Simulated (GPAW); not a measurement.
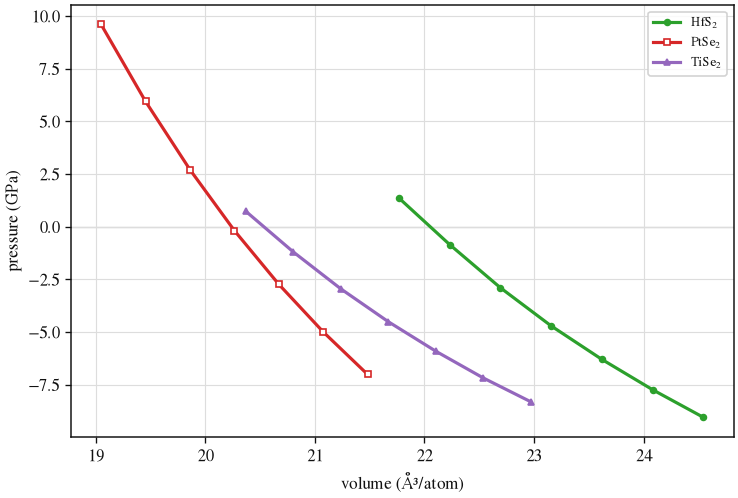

The picture above shows the pressure against volume, with one curve for each compound, for HfS₂, PtSe₂ and TiSe₂ (all in space group P-3m1 (No. 164)).

Method: PAW DFT in plane waves, on a grid or in atomic orbitals, no spin polarisation; energies at scaled volumes of the given cell, shape and fractions fixed, counted from the fit's minimum, third-order Birch-Murnaghan fit (GPAW 26.7.0). Level: LDA.

- occupations: Fermi–Dirac
- smearing width: 0.05 eV
- potentials: JTH PAW 2.0
- wave cutoff: 600 eV

Settings that differ: HfS2: k mesh 6×6×3; PtSe2: k mesh 6×6×4; TiSe2: k mesh 6×6×3.

Q: Order the curves by fitted equilibrium volume, smallest first.

A: PtSe₂ 20.220, TiSe₂ 20.472, HfS₂ 22.090 Å³/atom.

Q: Order the curves by fitted bulk modulus, smallest first.

A: TiSe₂ 91.7, HfS₂ 104.0, PtSe₂ 136.6 GPa.

Q: For HfS₂: how does the pressure vary with volume?

A: It falls from 1.36 GPa at volume 21.77 Å³/atom to −9.05 GPa at 24.55 Å³/atom, and changes sign near 22.05 Å³/atom.

Q: For PtSe₂: how does the pressure vary with volume?

A: It falls from 9.60 GPa at volume 19.05 Å³/atom to −7.01 GPa at 21.48 Å³/atom, and changes sign near 20.24 Å³/atom.

Note: outside data set cut short; spin-orbit coupling left out, heavy elements (PtSe2); the atomic fractions, and in a volume scan the shape, are frozen while scaling, which makes layered, chain and framework solids too stiff.

Run times: 3 timed runs behind this (LDA equation of state; inputs of 3 atoms) took 48 s to 1.9 min of wall time each, on one thread of AMD EPYC 9R45 (Zen 5) or Intel Xeon Platinum 8375C (Ice Lake). The hosts were shared with other jobs, which can slow a run.
